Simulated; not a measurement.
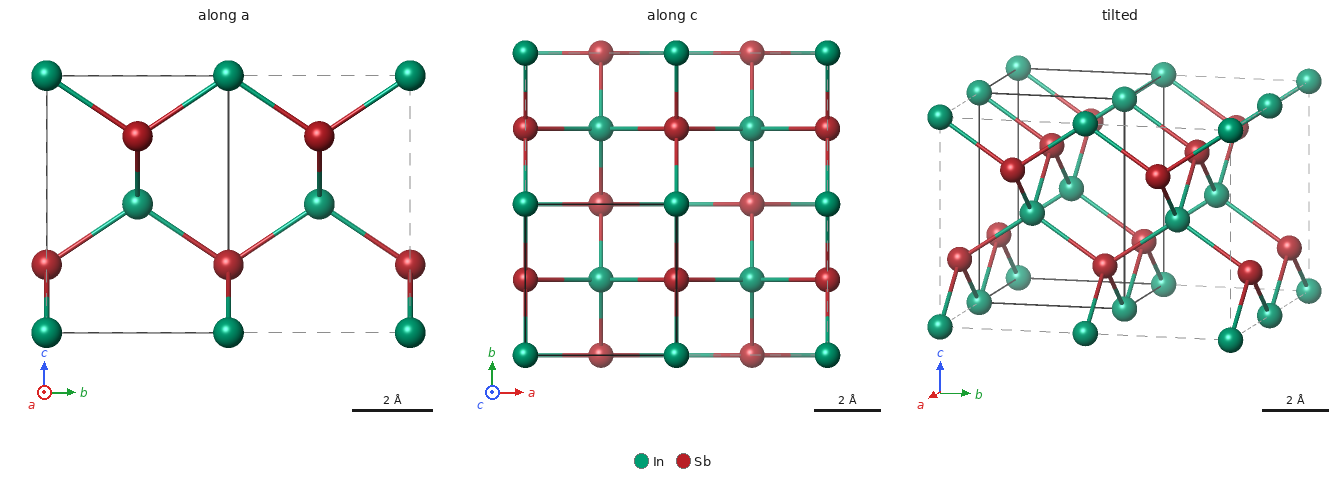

Figure: ball-and-stick view along the a axis, along the c axis and slightly off an axis. The solid frame is a single conventional unit cell within a 2×2×1 block. Cell: a = 4.581 Å, b = 4.581 Å, c = 6.478 Å, α = 90.00°, β = 90.00°, γ = 90.00°.

Describe the crystal.

Chemical formula InSb. The structure has Imm2 (No. 44) symmetry and a body-centred orthorhombic lattice. Counting shared atoms by their share gives 2 In, 2 Sb, or 4 atoms. Each In atom has four Sb in a tetrahedral arrangement at about 2.8 to 2.9 Å around it. Sb is linked to four In in a tetrahedral arrangement at about 2.8 to 2.9 Å. The bonds build a three-dimensional framework.

Origin of the cell: a structure as deposited in the Crystallography Open Database. The cell was then strained or its atoms displaced on purpose. The program was used for an electronic-structure calculation on it.

At this level of theory the cell isn't at rest (force components up to 0.6 eV/Å), so its distances can differ from those at equilibrium, the more so the softer the solid.

Cost: the PBE single point behind this (2 atoms in its input) took 35 s (wall time) on one thread (processor not recorded). Launch command: `dft run input.yaml --threads 1 --pin off --max-ram 1331MiB --backend cpu --events-out ev --progress --plain --runs-dir out`. The program was a development build.
